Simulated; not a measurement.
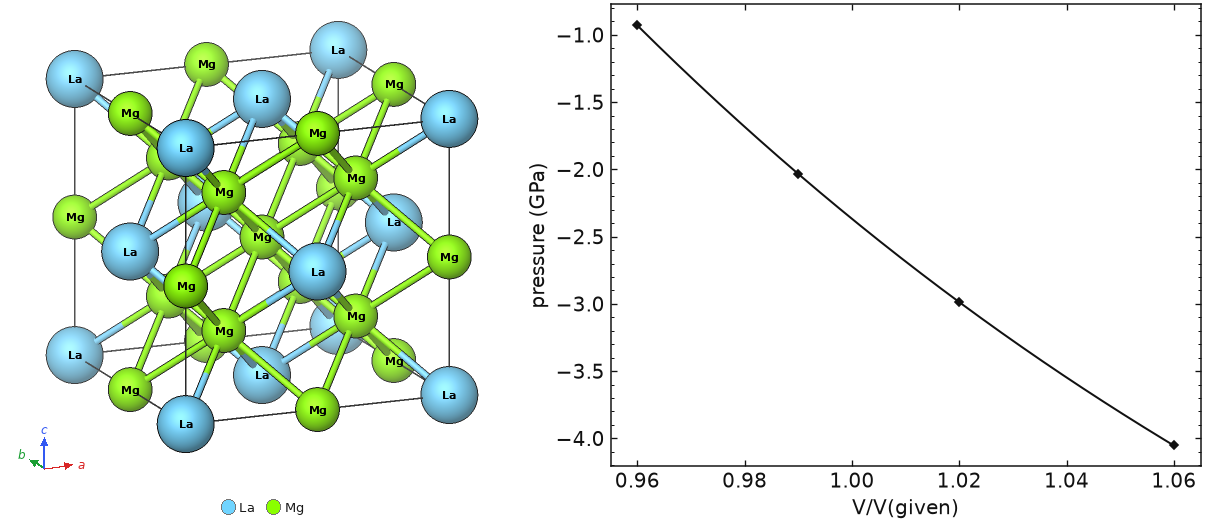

Caption: Pressure against V/V(given) for LaMg₃, space group Fm-3m (No. 225). The conventional cell is drawn beside the plot.

V(given) is 26.29 Å³/atom.

The pressure falls from −0.930 GPa at V/V(given) 0.96 to −4.053 GPa at 1.06.

Method: periodic Kohn-Sham DFT of a crystal at fixed atoms, scaled to the stated factor times the given cell; pressure positive in compression. Level: LDA.

method all-electron PAW; relativity scalar; k mesh 9×9×9; occupations Fermi–Dirac; smearing width 0.03 eV; nucleus Gaussian.

Cell as given: a = 5.298 Å, b = 5.298 Å, c = 5.298 Å, α = 60.00°, β = 60.00°, γ = 60.00°; 4 atoms.

Caveats: no spin-orbit coupling on heavy atoms; the volumes run don't bracket the minimum of the energy, so any equilibrium value is extrapolated.

Time and hardware: 4 timed runs behind this (inputs of 4 atoms) took 14 to 19 s of wall time each, on one thread of AMD EPYC 7R43 (Zen 3). The hosts were shared, so the times are rough. The program was a development build.
